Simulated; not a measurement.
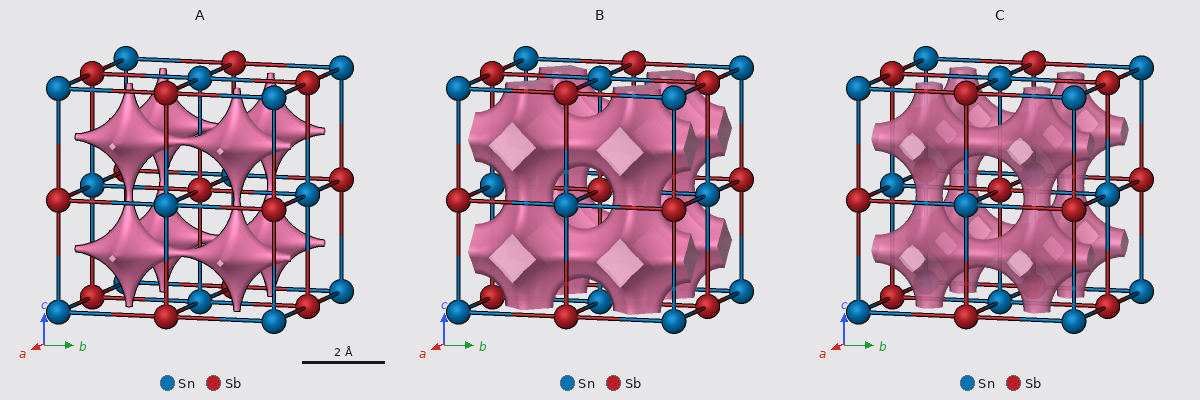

Three surfaces of the space that a probe's centre can reach in SnSb in space group Fm-3m, computed for probe radii of 0.15, 0.30, 0.45 Å, in shuffled order. Pale faces close the region where the drawn box cuts it.

Atoms are hard spheres with covalent radii (Cordero): Sn 1.39 Å, Sb 1.39 Å.

The cell is taken from coordinates from a relaxation at a target pressure of 40 GPa with DFT PBE, scalar-relativistic, plane waves, PAW.

```yaml
crystal:
  lattice:
    - [5.52200, 0.00000, 0.00000]
    - [0.00000, 5.52200, 0.00000]
    - [0.00000, 0.00000, 5.52200]
  atoms:
    - { symbol: Sn, position: [0.00000, 0.00000, 0.00000] }
    - { symbol: Sb, position: [0.50000, 0.00000, 0.00000] }
    - { symbol: Sn, position: [0.00000, 0.50000, 0.50000] }
    - { symbol: Sb, position: [0.50000, 0.50000, 0.50000] }
    - { symbol: Sn, position: [0.50000, 0.00000, 0.50000] }
    - { symbol: Sb, position: [0.00000, 0.00000, 0.50000] }
    - { symbol: Sn, position: [0.50000, 0.50000, 0.00000] }
    - { symbol: Sb, position: [0.00000, 0.50000, 0.00000] }
```

Question: Which panel belongs to which radius, and what does each show?

Answer: B: 0.15 Å, a three-dimensional network, 31 % of the volume. C: 0.30 Å, a three-dimensional network, 18 % of the volume. A: 0.45 Å, a three-dimensional network, 8 % of the volume. The larger the probe, the smaller the space left to it.

The run behind this (2 atoms in its input) took 18 s on one thread (processor not recorded). The program was a development build.
